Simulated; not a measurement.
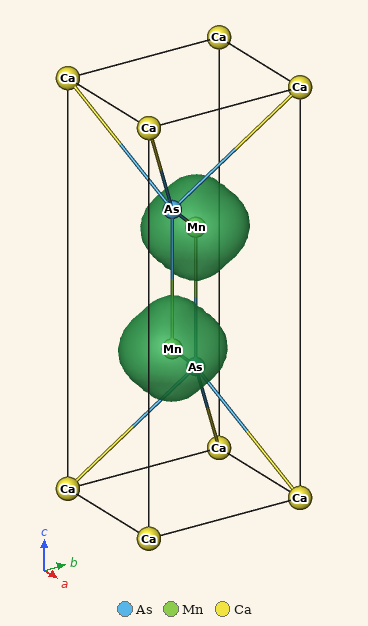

CaMn$_{2}$As$_{2}$. Isosurface of the magnetisation density (up minus down) at +0.15 e/Å³ (green), seen slightly off an axis. Sticks mark near contacts.

Space group P-3m1; a cell that goes back to a database of computed crystals (as listed there, or changed since), not necessarily the ambient phase; spin-polarised.

The calculation used an electronic-structure code, Kohn-Sham DFT of a periodic cell, LDA, built-in PAW.

In a PAW calculation such maps are meaningful between the atoms, not at the nuclei.

```
CELL_PARAMETERS angstrom
3.81866 0.00000 0.00000
-1.90933 3.30706 0.00000
0.00000 0.00000 6.82820
ATOMIC_POSITIONS crystal
As 0.33333 0.66667 0.27190
As 0.66667 0.33333 0.72810
Mn 0.66667 0.33333 0.38884
Mn 0.33333 0.66667 0.61116
Ca 0.00000 0.00000 0.00000
```

**Describe the spin distribution.**

The largest spin moments sit on Mn: +1.8 μB (×2) in one cell of 5 atoms, with smaller moments on other sites: As (up to −0.06 μB): parallel moments (a ferromagnetic arrangement) in this solution. The cell of the calculation (5 atoms) carries 3.7 μB of net spin moment.

Run time: the LDA cell relaxation behind this (5 atoms in its input) needed 24 s (wall time) on 2 threads of AMD EPYC 9R45 (Zen 5), with a peak memory of 0.63 GiB. Command: `dft run input.yaml --threads 2 --pin off --max-ram 5632MiB --backend cpu --events-out ev --progress --plain --runs-dir out`. The host was shared, so the time is rough. The program was a development build.
